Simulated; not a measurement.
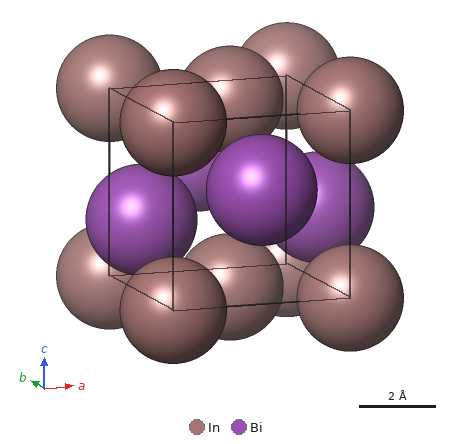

Drawn in the space-filling manner and seen slightly off an axis. The wireframe shows the conventional unit cell.

InBi, space group P4/nmm (No. 129), a = 4.969 Å, b = 4.969 Å, c = 5.053 Å, α = 90.00°, β = 90.00°, γ = 90.00°. The model was built from a structure as deposited in the Crystallography Open Database. Earlier steps of the study may have refined or changed the cell and positions. It was run through an electronic-structure code as a DFT input.

This one geometry was computed with an electronic-structure code (DFT, plane waves, PAW) at four levels of theory: PBE, PBEsol, PBE with spin-orbit coupling and r2SCAN.

> Which level gives the highest pressure at this volume, and what does that say about its equilibrium volume?

Highest: PBE with spin-orbit coupling (0.9 GPa), which points to the largest equilibrium volume. Lowest, with the smallest volume: PBEsol (-2.6 GPa). Levels within 0.5 GPa of each other can't be told apart.

> How does the band gap change with the level of theory?

All levels give a metal.

> Collect the results in a table.

| level | cutoff (eV) | k-mesh of the run's cell | gap (eV) | pressure (GPa) |
| --- | --- | --- | --- | --- |
| PBE | 420 | 8×8×10 | metal | 0.0 |
| PBEsol | 420 | 8×8×10 | metal | -2.6 |
| PBE with spin-orbit coupling | 420 | 8×8×10 | metal | 0.9 |
| r2SCAN | 500 | 8×8×10 | metal | -1.2 |

Gaps are taken on the k-mesh, the band path or extra points of each run.

Wall times with 4 atoms in the input: PBEsol single point, 89 s; PBE single point, 1.8 min; r2SCAN single point, 2.7 min; PBE single point with spin-orbit coupling, 4.2 min. They ran on one thread of Arm Neoverse V2. Launch command: `dft run input.yaml --threads 1 --pin off --max-ram 2560MiB --backend cpu --events-out ev --progress --plain --runs-dir out`. This isn't a like-for-like benchmark. The hosts were shared with other jobs. The program was a development build.
